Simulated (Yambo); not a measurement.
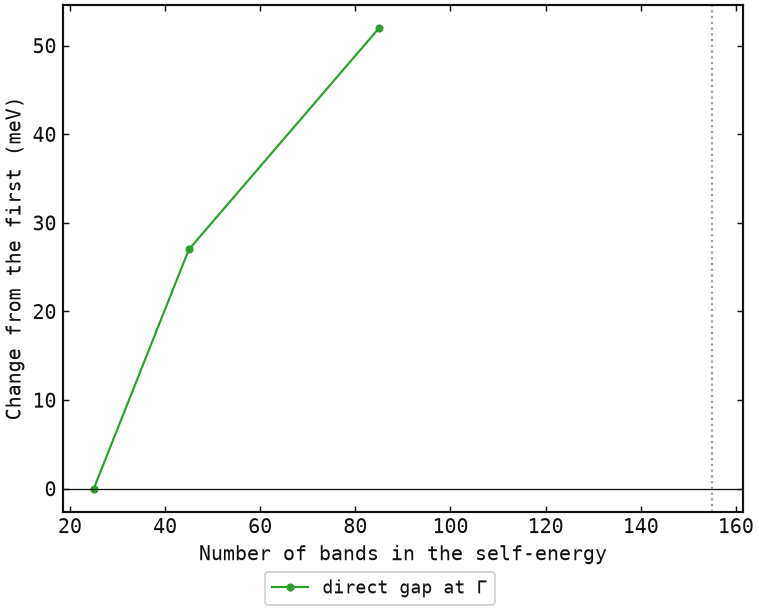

G0W0 gaps of rocksalt LiCl, space group Fm-3m, 2 atoms in the primitive cell (cubic a = 5.130 Å) as the number of bands in the self-energy is raised, all else fixed. Method: PBEsol, PseudoDojo 0.4.1 SR PBEsol standard, no spin polarisation, no spin-orbit coupling, 6×6×6 k mesh, 1007 eV cutoff, fixed occupations (Yambo).

| number of bands in the self-energy | direct gap at Γ (eV) |
| --- | --- |
| 25 | 8.678 |
| 45 | 8.705 |
| 85 | 8.730 |

Estimate the values at 155 (dotted line), and the limit.

Answer. Lines in 1/N (N being the number of bands in the self-energy) through the last three points give 8.737 eV for the direct gap at Γ. The run gives 8.737 eV. The same form through the last three runs, this one included, points to 8.75 eV in the limit of this setting.

The settings that aren't varied aren't converged either.

Run times: 4 timed runs behind this (inputs of 2 atoms) needed 5.9 to 19 s of wall time each, on one thread of Arm Neoverse V2. The hosts were shared, so the times are rough. The ground-state runs before Yambo's aren't counted.
